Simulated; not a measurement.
Run report: Al3In3Ga2N8, geometry relaxation (part 2 of 2)

The same run, continued: Al3In3Ga2N8 (Cm, 16 atoms in the cell); DFT PBEsol, scalar-relativistic, plane waves, PAW, no spin polarisation; cutoff 420 eV, 8×8×8 k-mesh, Gaussian smearing of 0.1 eV. The structure derives from a Materials Project entry. It belongs to a series of runs on one base structure; here: 3 of 6 Al sites taken by In, cell and atoms relaxed.

Geometry of the input (Å; fractional positions):
```
-5.3138  3.2844  0.0015
5.3138  3.2844  -0.0015
0.0051  -3.2844  -5.7033
Al 0.9168  0.4169  0.8336
Al 0.4168  0.9169  0.8336
Al 0.8345  0.8347  0.1691
In 0.3345  0.3347  0.1691
In 0.8318  0.8319  0.6637
In 0.3318  0.3319  0.6637
Ga 0.4178  0.9166  0.3344
Ga 0.9178  0.4166  0.3344
N  0.6011  0.7314  0.3325
N  0.1011  0.2314  0.3325
N  0.1076  0.2266  0.8342
N  0.6076  0.7266  0.8342
N  0.5283  0.1452  0.1735
N  0.0283  0.6452  0.1735
N  0.5203  0.1386  0.6589
N  0.0203  0.6386  0.6589
```

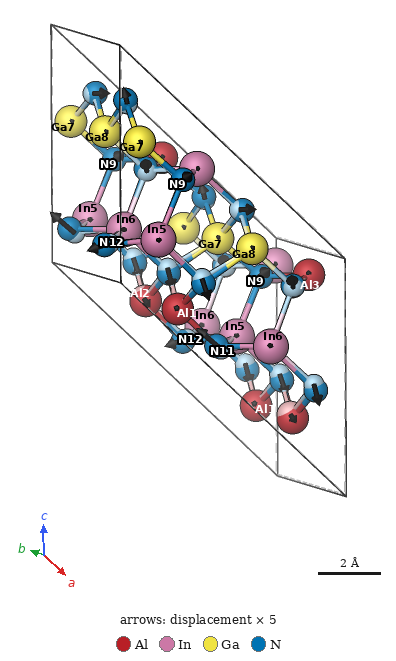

Start (faint) and end (solid) with the displacements (without the part carried along by the change of the cell) as black arrows, magnified 5 times (ball-and-stick view of the cell 2 times as large as that of the calculation, set on its symmetry axes, seen slightly off an axis). The energy falls by 2.060 eV per cell of the calculation in 4 geometry steps. Largest force component: 3.5 eV/Å at the start, 0.011 eV/Å at the end. Pressure: 4.72 GPa at the start and 0.03 GPa at the end. The largest move relative to the cell is that of N11, 0.23 Å. By element the largest moves are N 0.23 Å, Al 0.07 Å, In 0.03 Å, Ga 0.03 Å. Cell: a 10.628 → 10.713 Å (+0.8 %), b 6.569 → 6.563 Å (−0.1 %), c 7.791 → 7.816 Å (+0.3 %), β 132.9° → 133.4°. Volume +0.3 %. Distances before and after: Al1–N11 2.025 → 1.848 Å, Al2–N12 2.025 → 1.889 Å, In5–N16 2.029 → 2.165 Å, Al3–N10 2.011 → 1.882 Å. Among the angles that change: In4–N11–In5 111.1° → 103.6°, Al2–N12–Al3 108.3° → 115.9°, N15–Al1–N16 108.7° → 116.0°. The space group stays Cm (No. 8). A last SCF at the same geometry on a re-selected plane-wave basis shifts the energy by −1.9 meV per cell of the calculation. (Atoms are counted from 1 in the order of the input.)

```
basis re-selected at this cell: Δ(F+E_penalty+E_count) = -1.861e-3 eV, ΔP = +0.017 GPa vs the last step (what re-selecting the basis moved, of the pressure what is left beyond the Pulay correction that the steps carried, after the strain that the cell walked since its last selection, with what the two solves' SCF thresholds leave and, on support functions, any second-order correction that the steps lacked; it is no measure of the basis error at this ecutwfc). This SCF's stress stands 9.75e-2 GPa from its target on what of the cell is left free (relax.cell.stress_tol is 1.50e-1 GPa) and its largest allowed force component is 1.10e-2 eV/Å (relax.f_tol is 1.50e-2 eV/Å): within both
SCF converged after 6 iterations
Free energy (F): -28673.971869 eV
Harris-Foulkes:  -28673.971869 eV  (|F-HF|=7.28e-12)
Internal energy: -28673.971869 eV  (E = F + TS)
E sigma→0 (E₀):  -28673.971869 eV
Fermi energy:    9.561129 eV
--- Per-component energies (eV) ---
  E_band       = 8.318721
  E_kinetic    = 2087.875785
  E_local      = -9180.844146  (includes V_loc(G=0)·N_el)
  E_nonlocal   = 2366.747181
  E_hartree    = 3886.192195
  E_xc         = -1372.318278
  E_vxc        = -1113.141947  (∫ρ·V_xc dr)
  E_paw        = -18513.850436  (= ΣΔE_a)
  E_vpaw       = -1924.703242  (= ΣTr[D̂ρ^β])
  E_aug_tail   = 0.000687  (compensation charges beyond the density's cutoff)
  E_ewald      = -7950.490728
  E_core_change = 2.715871  (= ΣΔE_core)
  E_smearing   = -0.000000  (= −TS)
  E_closure    = 0.000000  (closes the sum)
  Σ components = -28673.971869   (vs F -28673.971869, Δ=0.00e0)
--- Forces (eV/Å), atoms counted from 1 ---
  atom   1  Al     0.00051067     0.00000000    -0.00039253
  atom   2  Al     0.00334314     0.00000000    -0.00220957
  atom   3  Al    -0.00599350     0.00000000    -0.00287119
  atom   4  In    -0.00052154     0.00000000     0.00053834
  atom   5  In    -0.00510297     0.00431449     0.00048001
  atom   6  In    -0.00510297    -0.00431449     0.00048001
  atom   7  Ga     0.00123909     0.00729888     0.00236543
  atom   8  Ga     0.00123909    -0.00729888     0.00236543
  atom   9  N      0.00044739     0.00005839    -0.00101392
  atom  10  N      0.00044739    -0.00005839    -0.00101392
  atom  11  N     -0.00488422     0.00000000    -0.00013885
  atom  12  N     -0.00244123     0.00000000     0.00027242
  atom  13  N      0.00330660    -0.00000000     0.00708778
  atom  14  N      0.01098787    -0.00000000     0.00625536
  atom  15  N      0.00126213     0.00149901    -0.00610314
  atom  16  N      0.00126213    -0.00149901    -0.00610314
  max |Σ_I F_I| component: 1.49e-6 eV/Å
--- Stress (GPa, compression-positive) ---
        0.094673       0.000000       0.016990
        0.000000       0.011673      -0.000000
        0.016969      -0.000000      -0.003692
  P = ⅓ Tr σ = 0.0342 GPa (0.342 kbar)
--- Band table (eV; the first three rows and the last of 150) ---
  k-point 0: bands = ["-6.3374", "-6.0204", "-5.8200", "-5.7580", "-5.5702", "-5.4928", "-5.2605", "-5.1994", "-4.5159", "-4.4856", "-4.4636", "-4.4452", "-4.4118", "-4.4085", "-4.3751", "-4.2307", "-4.2239", "-4.1722", "-4.1594", "-4.1423", "-3.9848", "-3.9797", "-3.9505", "-3.8843", "-3.8582", "-3.6907", "-3.3608", "-3.1623", "-2.8948", "-2.7367", "-2.5366", "-2.5268", "-2.0191", "2.4655", "2.5130", "3.0583", "3.1383", "3.2343", "3.3434", "4.2791", "5.1801", "6.3986", "6.6326", "6.8015", "6.9571", "6.9912", "7.0047", "7.2174", "7.2877", "7.5148", "7.6199", "7.7885", "7.8319", "8.1739", "8.6519", "8.8896", "8.9065", "10.2123", "12.5165", "12.6050", "12.9066", "13.2037", "13.2288", "13.7907", "14.1609", "14.4946", "15.4422", "16.4154", "16.4455", "17.1208", "17.5762", "17.6361", "17.7876"]
  k-point 1: bands = ["-6.3103", "-6.0133", "-5.8180", "-5.7563", "-5.5737", "-5.4905", "-5.2627", "-5.2029", "-4.5157", "-4.4848", "-4.4606", "-4.4450", "-4.4110", "-4.4052", "-4.3739", "-4.2374", "-4.2242", "-4.1690", "-4.1535", "-4.1422", "-3.9924", "-3.9865", "-3.9501", "-3.8845", "-3.8694", "-3.7074", "-3.3898", "-3.1619", "-2.9972", "-2.7134", "-2.5214", "-2.5032", "-2.0224", "2.5179", "2.5751", "3.1450", "3.2118", "3.3159", "3.4169", "4.3705", "5.0387", "6.4180", "6.5434", "6.6615", "6.8436", "6.9890", "7.0893", "7.1014", "7.2839", "7.3784", "7.5794", "7.6546", "7.8416", "8.1751", "8.5111", "8.6915", "8.8908", "10.5553", "12.7144", "12.7420", "13.0537", "13.3383", "13.3632", "13.8318", "14.1475", "14.6534", "15.5240", "16.4593", "16.4988", "17.0797", "17.4863", "17.5264", "17.7366"]
  k-point 2: bands = ["-6.2396", "-5.9951", "-5.8129", "-5.7522", "-5.5852", "-5.4843", "-5.2703", "-5.2113", "-4.5152", "-4.4834", "-4.4537", "-4.4445", "-4.4087", "-4.3970", "-4.3704", "-4.2588", "-4.2242", "-4.1617", "-4.1383", "-4.1308", "-4.0081", "-4.0056", "-3.9423", "-3.8989", "-3.8849", "-3.7513", "-3.5220", "-3.1608", "-3.1123", "-2.6764", "-2.5090", "-2.4563", "-2.0566", "2.6717", "2.7407", "3.3432", "3.4109", "3.5476", "3.6225", "4.3879", "5.0583", "6.1370", "6.2152", "6.5513", "6.5902", "6.7277", "6.8513", "7.1237", "7.2309", "7.2587", "7.5373", "7.5423", "7.9151", "7.9170", "8.2098", "8.6208", "8.8312", "11.1832", "12.9661", "13.1792", "13.3273", "13.6593", "13.7125", "14.0436", "14.3050", "14.9990", "15.7292", "16.4964", "16.5385", "16.8519", "17.1017", "17.4539", "17.5511"]
  k-point 149: bands = ["-6.0133", "-5.9560", "-5.7855", "-5.7557", "-5.5983", "-5.3597", "-5.3395", "-5.2455", "-4.5107", "-4.4888", "-4.4561", "-4.4483", "-4.3994", "-4.3583", "-4.3204", "-4.2726", "-4.2530", "-4.1035", "-4.0972", "-4.0390", "-4.0302", "-4.0025", "-3.9127", "-3.8776", "-3.8472", "-3.8131", "-3.7101", "-3.3585", "-3.3119", "-3.1220", "-3.0530", "-2.2046", "-2.0889", "3.5991", "3.9970", "4.0357", "4.1159", "4.2672", "4.4144", "5.0301", "5.0761", "5.2082", "5.2929", "5.3606", "5.6826", "6.6820", "6.9060", "6.9994", "7.0141", "7.0837", "7.1241", "7.2330", "7.2871", "7.5484", "7.6040", "7.9212", "8.3558", "12.7400", "13.1459", "13.6305", "14.0061", "14.0131", "14.3379", "14.7203", "15.1814", "15.6095", "15.9157", "15.9398", "16.2045", "16.3589", "16.3813", "17.1425", "17.6408"]
--- Relaxed structure (5 steps of the walk, 5 accepted, 1 SCFs on fresh bases) ---
  F+E_penalty+E_count = -28673.97186896 eV   max|allowed force component| = 1.099e-2 eV/Å   (the final SCF, on the basis selected at the relaxed cell)
  cell:  # Å, volume = 199.6242 Å³
    - [-5.356350521930054, 3.2812893045753824, -0.008502870199845202]
    - [5.356350521930054, 3.2812893045753824, 0.008502870199845206]
    - [-0.005537327063426218, -3.2812893045753824, -5.678981392044345]
  atoms:
    - { symbol: Al, position: [0.9147167158061025, 0.42129309425130607, 0.8360098100574083] }
    - { symbol: Al, position: [0.4248710412407648, 0.9113564046503071, 0.8362274458910717] }
    - { symbol: Al, position: [0.8307825955486833, 0.8350606392600244, 0.16584323480870727] }
    - { symbol: In, position: [0.33490522726534133, 0.3313863799360408, 0.1662916072013821] }
    - { symbol: In, position: [0.837467874263472, 0.8343029012266803, 0.6673307352560673] }
    - { symbol: In, position: [0.33302783402938707, 0.3298628609925953, 0.6673307352560673] }
    - { symbol: Ga, position: [0.4162664060067313, 0.9135426199427958, 0.3298612043414047] }
    - { symbol: Ga, position: [0.9163185843986089, 0.4135947983346736, 0.3298612043414047] }
    - { symbol: N, position: [0.612102051016663, 0.7462825712971155, 0.31993237940105546] }
    - { symbol: N, position: [0.07364980810393994, 0.20783032838439228, 0.31993237940105546] }
    - { symbol: N, position: [0.0872582183138974, 0.24891304625206734, 0.8361712645659648] }
    - { symbol: N, position: [0.6120998829390046, 0.7467809546125559, 0.8588808375515605] }
    - { symbol: N, position: [0.5296499870390053, 0.12924777734398213, 0.15889776438298747] }
    - { symbol: N, position: [0.013332056992467575, 0.6486430423734303, 0.161975099365898] }
    - { symbol: N, position: [0.537305637789801, 0.13008006994285207, 0.6727261489889823] }
    - { symbol: N, position: [0.042646079046130325, 0.6354205111991815, 0.6727261489889823] }
```

### Trajectory as extended XYZ (Å, eV, eV/Å), 6 frames, from step=1 to step=6
```
16
Lattice="-5.3138 3.2844 0.0015 5.3138 3.2844 -0.0015 0.0051 -3.2844 -5.7033" Properties=species:S:1:pos:R:3:forces:R:3 step=1 energy=-28671.91017 pressure_GPa=4.72
Al   -2.6522    1.6422   -4.7538   -0.4405   0.0000   0.1310
Al    2.6615    1.6422   -4.7552   -0.4909   0.0000  -0.0507
Al    0.0018    4.9265   -0.9646    0.5347   0.0000   0.1407
In    0.0018    1.6422   -0.9646   -0.0557   0.0000   0.2474
In    0.0040    3.2844   -3.7854    0.1320   0.1501  -0.1391
In    0.0040    0.0000   -3.7854    0.1320  -0.1501  -0.1391
Ga    2.6521    3.2844   -1.9079   -0.2224   0.1618   0.1566
Ga   -2.6617    3.2844   -1.9065   -0.2224  -0.1618   0.1566
N     0.6943    3.2844   -1.8964    0.9307   2.9119   1.6526
N     0.6943    0.0000   -1.8964    0.9307  -2.9119   1.6526
N     0.6368   -1.6422   -4.7577    3.5054   0.0000  -0.0398
N     0.6368    1.6422   -4.7577    2.2610   0.0000  -3.4339
N    -2.0353    1.6422   -0.9890   -2.2854   0.0000   1.2141
N     3.2785    1.6422   -0.9905    1.0201   0.0000   1.2194
N    -2.0251    0.0000   -3.7576   -2.8646  -0.0129  -1.3842
N     3.2887    0.0000   -3.7591   -2.8646   0.0129  -1.3842
16
Lattice="-5.3604 3.3072 -0.0029 5.3604 3.3072 0.0029 0.0005 -3.3072 -5.7236" Properties=species:S:1:pos:R:3:forces:R:3 step=2 energy=-28673.70443 pressure_GPa=-2.38
Al   -2.6266    1.6536   -4.7881   -0.9058   0.0000   0.1858
Al    2.6378    1.6536   -4.7763   -0.4367   0.0000  -0.1658
Al    0.0084    4.9607   -0.9626    0.5556   0.0000   0.0157
In   -0.0039    1.6536   -0.9557   -0.1006   0.0000   0.0707
In   -0.0187    3.3107   -3.8112    0.1422   0.1491  -0.0097
In   -0.0187   -0.0035   -3.8112    0.1422  -0.1491  -0.0097
Ga    2.6789    3.3013   -1.8951   -0.2641   0.2207   0.0631
Ga   -2.6816    3.3130   -1.8980   -0.2641  -0.2207   0.0631
N     0.7272    3.3951   -1.8532   -0.1093   0.8642   0.5057
N     0.7272   -0.0879   -1.8532   -0.1093  -0.8642   0.5057
N     0.7962   -1.6536   -4.7715    1.3018   0.0000  -0.0416
N     0.6910    1.6536   -4.8762    0.6116   0.0000  -1.0075
N    -2.1344    1.6536   -0.9465   -0.2541   0.0000   0.6258
N     3.3634    1.6536   -0.9630    0.5613   0.0000   0.5941
N    -2.1592   -0.0126   -3.8134   -0.4353  -0.0082  -0.6977
N     3.2012    0.0126   -3.8105   -0.4353   0.0082  -0.6977
16
Lattice="-5.3518 3.2676 -0.0130 5.3518 3.2676 0.0130 -0.0104 -3.2676 -5.6573" Properties=species:S:1:pos:R:3:forces:R:3 step=3 energy=-28673.94777 pressure_GPa=1.58
Al   -2.6496    1.6338   -4.7386    0.3122   0.0000  -0.0427
Al    2.5843    1.6338   -4.7310    0.0906   0.0000   0.0967
Al    0.0273    4.9014   -0.9368   -0.3154   0.0000   0.0164
In   -0.0164    1.6338   -0.9333   -0.1088   0.0000   0.0224
In   -0.0240    3.2835   -3.7727   -0.0643   0.0225   0.0058
In   -0.0240   -0.0159   -3.7727   -0.0643  -0.0225   0.0058
Ga    2.6575    3.2661   -1.8653    0.0137   0.0209   0.0783
Ga   -2.6942    3.2691   -1.8783    0.0137  -0.0209   0.0783
N     0.7127    3.4044   -1.7992    0.1007  -0.3052  -0.1915
N     0.7127   -0.1368   -1.7992    0.1007   0.3052  -0.1915
N     0.8808   -1.6338   -4.7224   -0.4873   0.0000  -0.0465
N     0.7084    1.6338   -4.8670   -0.0125   0.0000   0.2917
N    -2.1506    1.6338   -0.8955    0.1871   0.0000  -0.2207
N     3.4014    1.6338   -0.9113   -0.0082   0.0000  -0.0275
N    -2.1924   -0.0197   -3.8179    0.1209  -0.0008   0.0625
N     3.1594    0.0197   -3.8049    0.1209   0.0008   0.0625
16
Lattice="-5.3603 3.2812 -0.0092 5.3603 3.2812 0.0092 -0.0063 -3.2812 -5.6784" Properties=species:S:1:pos:R:3:forces:R:3 step=4 energy=-28673.96938 pressure_GPa=-0.09
Al   -2.6532    1.6406   -4.7511    0.0139   0.0000   0.0017
Al    2.6025    1.6406   -4.7440   -0.0160   0.0000   0.0186
Al    0.0237    4.9218   -0.9427   -0.0040   0.0000   0.0247
In   -0.0211    1.6406   -0.9456    0.0007   0.0000  -0.0003
In   -0.0222    3.2961   -3.7901   -0.0077  -0.0115   0.0022
In   -0.0222   -0.0149   -3.7901   -0.0077   0.0115   0.0022
Ga    2.6651    3.2800   -1.8679   -0.0234   0.0165   0.0026
Ga   -2.6952    3.2824   -1.8771   -0.0234  -0.0165   0.0026
N     0.7176    3.4064   -1.8166    0.0200   0.0134   0.0052
N     0.7176   -0.1252   -1.8166    0.0200  -0.0134   0.0052
N     0.8584   -1.6406   -4.7479    0.0349   0.0000   0.0016
N     0.7167    1.6406   -4.8748    0.0105   0.0000  -0.0255
N    -2.1468    1.6406   -0.9037   -0.0049   0.0000  -0.0319
N     3.4066    1.6406   -0.9113   -0.0038   0.0000  -0.0178
N    -2.1870   -0.0173   -3.8240   -0.0047   0.0012   0.0046
N     3.1733    0.0173   -3.8148   -0.0047  -0.0012   0.0046
16
Lattice="-5.3564 3.2813 -0.0085 5.3564 3.2813 0.0085 -0.0055 -3.2813 -5.6790" Properties=species:S:1:pos:R:3:forces:R:3 step=5 energy=-28673.97001 pressure_GPa=0.02
Al   -2.6476    1.6406   -4.7519    0.0004   0.0000  -0.0005
Al    2.6012    1.6406   -4.7448    0.0033   0.0000  -0.0023
Al    0.0220    4.9219   -0.9418   -0.0058   0.0000  -0.0028
In   -0.0198    1.6406   -0.9444   -0.0007   0.0000   0.0006
In   -0.0206    3.2959   -3.7898   -0.0051   0.0043   0.0004
In   -0.0206   -0.0146   -3.7898   -0.0051  -0.0043   0.0004
Ga    2.6618    3.2811   -1.8690    0.0008   0.0073   0.0024
Ga   -2.6946    3.2815   -1.8776    0.0008  -0.0073   0.0024
N     0.7169    3.4075   -1.8157    0.0008   0.0001  -0.0011
N     0.7169   -0.1262   -1.8157    0.0008  -0.0001  -0.0011
N     0.8612   -1.6406   -4.7472   -0.0046   0.0000  -0.0001
N     0.7166    1.6406   -4.8764   -0.0024   0.0000   0.0003
N    -2.1456    1.6406   -0.9058    0.0034   0.0000   0.0072
N     3.4021    1.6406   -0.9145    0.0107   0.0000   0.0064
N    -2.1850   -0.0175   -3.8239    0.0013   0.0015  -0.0061
N     3.1714    0.0175   -3.8154    0.0013  -0.0015  -0.0061
16
Lattice="-5.3564 3.2813 -0.0085 5.3564 3.2813 0.0085 -0.0055 -3.2813 -5.6790" Properties=species:S:1:pos:R:3:forces:R:3 step=6 energy=-28673.97187 pressure_GPa=0.03
Al   -2.6476    1.6406   -4.7519    0.0005   0.0000  -0.0004
Al    2.6012    1.6406   -4.7448    0.0033   0.0000  -0.0022
Al    0.0220    4.9219   -0.9418   -0.0060   0.0000  -0.0029
In   -0.0198    1.6406   -0.9444   -0.0005   0.0000   0.0005
In   -0.0206    3.2959   -3.7898   -0.0051   0.0043   0.0005
In   -0.0206   -0.0146   -3.7898   -0.0051  -0.0043   0.0005
Ga    2.6618    3.2811   -1.8690    0.0012   0.0073   0.0024
Ga   -2.6946    3.2815   -1.8776    0.0012  -0.0073   0.0024
N     0.7169    3.4075   -1.8157    0.0004   0.0001  -0.0010
N     0.7169   -0.1262   -1.8157    0.0004  -0.0001  -0.0010
N     0.8612   -1.6406   -4.7472   -0.0049   0.0000  -0.0001
N     0.7166    1.6406   -4.8764   -0.0024   0.0000   0.0003
N    -2.1456    1.6406   -0.9058    0.0033   0.0000   0.0071
N     3.4021    1.6406   -0.9145    0.0110   0.0000   0.0063
N    -2.1850   -0.0175   -3.8239    0.0013   0.0015  -0.0061
N     3.1714    0.0175   -3.8154    0.0013  -0.0015  -0.0061
```

Timing: the PBEsol cell relaxation behind this (16 atoms in its input) took 3.7 min of wall time on 2 threads of AMD EPYC 9R45 (Zen 5), with a peak memory of 1.7 GiB. Command: `dft run input.yaml --threads 2 --pin off --max-ram 5120MiB --backend cpu --events-out ev --progress --plain --runs-dir out`. The host was shared with other jobs. The program was a development build.
